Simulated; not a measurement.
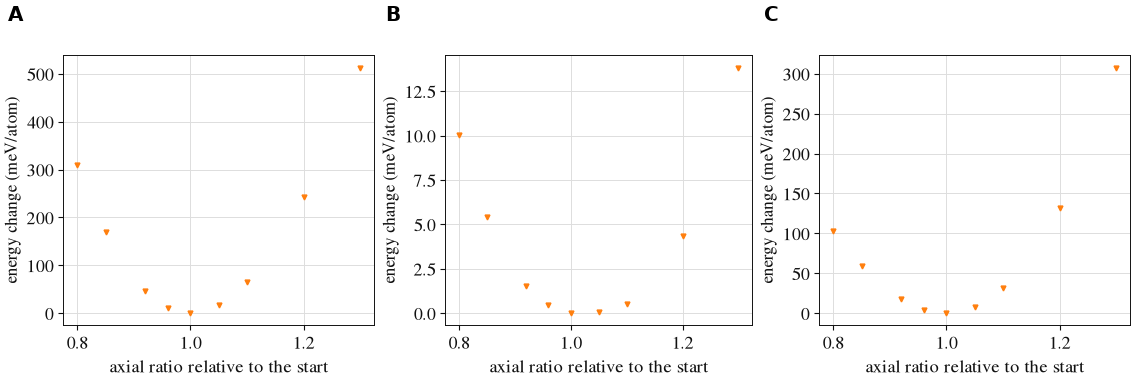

Each panel shows the energy change against relative axial ratio for one of these solids: Al₂O₃, P-6m2 (No. 187), 13.0 Å³/atom, path axial; AlGaN₂, P-4m2 (No. 115), 10.6 Å³/atom, path tetragonal; Sn, Immm (No. 71), 28.7 Å³/atom, path axial.

Method: deformation of a crystal at fixed volume, lengths along the axis scaled against those across it, fractional coordinates fixed, by plane-wave density functional theory with PAW datasets, free energies less that of the undisturbed cell, pressure positive in compression; scalar-relativistic. Level: LDA, no spin polarisation.

Question: Which panel belongs to which solid?

Answer: A is Al₂O₃ (energy change from 0 meV/atom to 513 meV/atom); B is Sn (energy change from 0.00 meV/atom to 13.82 meV/atom); C is AlGaN₂ (energy change from 0 meV/atom to 308 meV/atom).

For Al₂O₃, limits of the calculation: the atomic fractions, and in a volume scan the shape, are frozen while scaling, which makes layered, chain and framework solids too stiff.

For AlGaN₂, limits of the calculation: the atomic fractions, and in a volume scan the shape, are frozen while scaling, which makes layered, chain and framework solids too stiff.

For Sn, limits of the calculation: reference crystal is not relaxed; the atomic fractions, and in a volume scan the shape, are frozen while scaling, which makes layered, chain and framework solids too stiff.

Timing: 27 of the runs behind this (LDA single point) needed 3 to 17 s of wall time each (median 7.8 s), on one thread of various Intel Xeon processors. Launch command: `dft run input.yaml --threads 1 --pin off --max-ram 2560MiB --backend cpu --events-out ev --progress --plain --runs-dir out`. The hosts were shared with other jobs. The program was a development build.
